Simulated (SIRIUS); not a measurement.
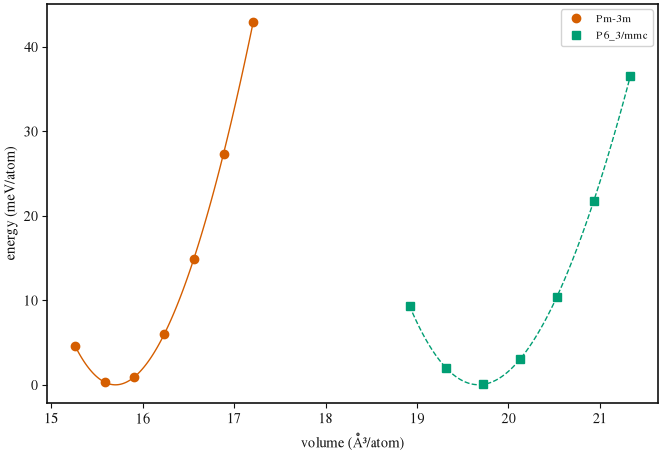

The plot gives the computed energy against volume, with one curve for each structure, for Si. Each energy curve has its own zero, so the curves don't rank the structures.

How it was computed, with SIRIUS 7.12.0: all-electron LAPW DFT, no spin polarisation; energies at scaled volumes of the given cell, shape and fractions fixed, counted from the fit's minimum, third-order Birch-Murnaghan fit. Level: LDA.

```csv
setting,value
occupations,Fermi–Dirac
smearing width,0.05 eV
potentials,all electron FP LAPW
```

Settings that differ: Pm-3m: k mesh 10×10×10; P6_3/mmc: k mesh 8×8×4.

Order the curves by fitted equilibrium volume, smallest first.

Answer. Pm-3m 15.702, P6_3/mmc 19.673 Å³/atom.

Order the curves by fitted bulk modulus, smallest first.

Answer. P6_3/mmc 96.4, Pm-3m 112.6 GPa.

Time and hardware: of two timed runs behind this (LDA equation of state), the shorter took 77 s of wall time and the longer 18 min, on one thread of Arm Neoverse V1 or Intel Xeon at 2.5 GHz (Skylake/Cascade Lake). The hosts were shared, so the times are rough.
